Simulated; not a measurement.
## Geometry relaxation of Co4O5 (part 4 of 4)

The same run, continued: Co4O5 (slab, 9 atoms in the cell); DFT PBE, scalar-relativistic, plane waves, PAW, spin-polarised; cutoff 420 eV, 10×10×1 k-mesh, Gaussian smearing of 0.1 eV, collinear spins. The structure derives from an entry of the Crystallography Open Database. The input holds or restrains some coordinates. It belongs to a series of runs on one base structure; here: O put at a top O site.

Geometry of the input (Å; fractional positions):
```
3.0160  0.0000  0.0000
0.0000  3.0160  0.0000
0.0000  0.0000  25.3217
Co 0.5000  0.5000  0.3357
O  0.0000  0.0000  0.3357
Co 0.0000  0.0000  0.4189
O  0.5000  0.5000  0.4189
Co 0.5000  0.5000  0.5096
O  0.0000  0.0000  0.5016
Co 0.0000  0.0000  0.5820
O  0.5000  0.5000  0.5903
O  0.5000  0.5000  0.6424
```

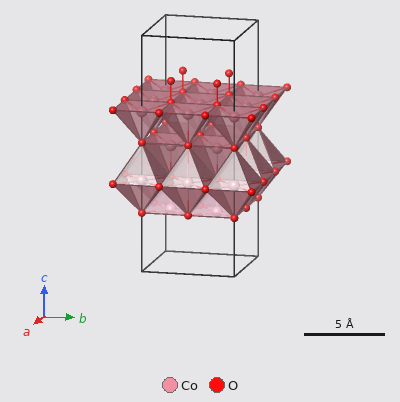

Fig. 1: The geometry at step 8 of the log (polyhedral view of the 2 × 2 repeat of the cell, with the vacuum cut short, seen slightly off an axis; polyhedra are completed across the faces of the cell).

### Trajectory as extended XYZ, continued
```
9
Lattice="3.0160 0.0000 0.0000 0.0000 3.0160 0.0000 0.0000 0.0000 25.3217" Properties=species:S:1:pos:R:3:forces:R:3 step=6 energy=-23330.66869
Co    1.5080    1.5080    8.5000    0.0000   0.0000  -0.0626
O     0.0000    0.0000    8.5000    0.0000   0.0000   0.0136
Co    0.0000    0.0000   10.6073    0.0000   0.0000  -0.0161
O     1.5080    1.5080   10.6073    0.0000   0.0000   0.1334
Co    1.5080    1.5080   12.6251    0.0000   0.0000  -0.0791
O     0.0000    0.0000   13.0388    0.0000   0.0000   0.0734
Co    0.0000    0.0000   15.0772    0.0000   0.0000  -0.0570
O     1.5080    1.5080   15.4161    0.0000   0.0000   0.0892
O     1.5080    1.5080   16.8227    0.0000   0.0000  -0.0947
9
Lattice="3.0160 0.0000 0.0000 0.0000 3.0160 0.0000 0.0000 0.0000 25.3217" Properties=species:S:1:pos:R:3:forces:R:3 step=7 energy=-23330.66996
Co    1.5080    1.5080    8.5000    0.0000   0.0000  -0.0891
O     0.0000    0.0000    8.5000    0.0000   0.0000   0.0213
Co    0.0000    0.0000   10.6073    0.0000   0.0000  -0.0127
O     1.5080    1.5080   10.6073    0.0000   0.0000   0.0773
Co    1.5080    1.5080   12.6102    0.0000   0.0000  -0.0039
O     0.0000    0.0000   13.0451    0.0000   0.0000  -0.0251
Co    0.0000    0.0000   15.0592    0.0000   0.0000   0.0491
O     1.5080    1.5080   15.4032    0.0000   0.0000   0.0373
O     1.5080    1.5080   16.8066    0.0000   0.0000  -0.0543
9
Lattice="3.0160 0.0000 0.0000 0.0000 3.0160 0.0000 0.0000 0.0000 25.3217" Properties=species:S:1:pos:R:3:forces:R:3 step=8 energy=-23330.67005
Co    1.5080    1.5080    8.5000    0.0000   0.0000  -0.0892
O     0.0000    0.0000    8.5000    0.0000   0.0000   0.0217
Co    0.0000    0.0000   10.6073    0.0000   0.0000  -0.0080
O     1.5080    1.5080   10.6073    0.0000   0.0000   0.0841
Co    1.5080    1.5080   12.6110    0.0000   0.0000  -0.0045
O     0.0000    0.0000   13.0484    0.0000   0.0000   0.0071
Co    0.0000    0.0000   15.0701    0.0000   0.0000  -0.0304
O     1.5080    1.5080   15.4018    0.0000   0.0000  -0.0152
O     1.5080    1.5080   16.8033    0.0000   0.0000   0.0343
9
Lattice="3.0160 0.0000 0.0000 0.0000 3.0160 0.0000 0.0000 0.0000 25.3217" Properties=species:S:1:pos:R:3:forces:R:3 step=9 energy=-23330.67014
Co    1.5080    1.5080    8.5000    0.0000   0.0000  -0.0899
O     0.0000    0.0000    8.5000    0.0000   0.0000   0.0216
Co    0.0000    0.0000   10.6073    0.0000   0.0000  -0.0089
O     1.5080    1.5080   10.6073    0.0000   0.0000   0.0764
Co    1.5080    1.5080   12.6099    0.0000   0.0000   0.0004
O     0.0000    0.0000   13.0455    0.0000   0.0000  -0.0001
Co    0.0000    0.0000   15.0654    0.0000   0.0000   0.0000
O     1.5080    1.5080   15.4040    0.0000   0.0000  -0.0015
O     1.5080    1.5080   16.8060    0.0000   0.0000   0.0020
```

### Results in brief

| quantity | value |
| --- | --- |
| outcome | converged under the restraints of the input |
| electrons treated | 98 |
| free energy | −23330.6701 eV |
| work function, top face | 7.20 eV |
| work function, bottom face | 3.82 eV |
| Fermi energy | 1.442 eV |
| gap on the k-point mesh | none (metallic) |
| net moment of the cell | 10.41 μB |
| integrated absolute moment | 11.17 μB |
| final volume | 230.33 Å³ |
| work function (upper face) | 7.20 eV |
| largest force (length of the vector) at the end, held atoms and coordinates included | 0.090 eV/Å |
| hardware | 2 threads of Intel Xeon (Granite Rapids), 32 GiB of memory available, shared host |
| wall time | 5.6 min (CPU time 11 min) |
| peak memory | 0.91 GiB |

### Remarks

The electronic state found may not be the lowest one. Warnings of the run: another magnetic order may lie lower; starting moments were lost or changed; the exchange-correlation potential is rough where the density is thin.
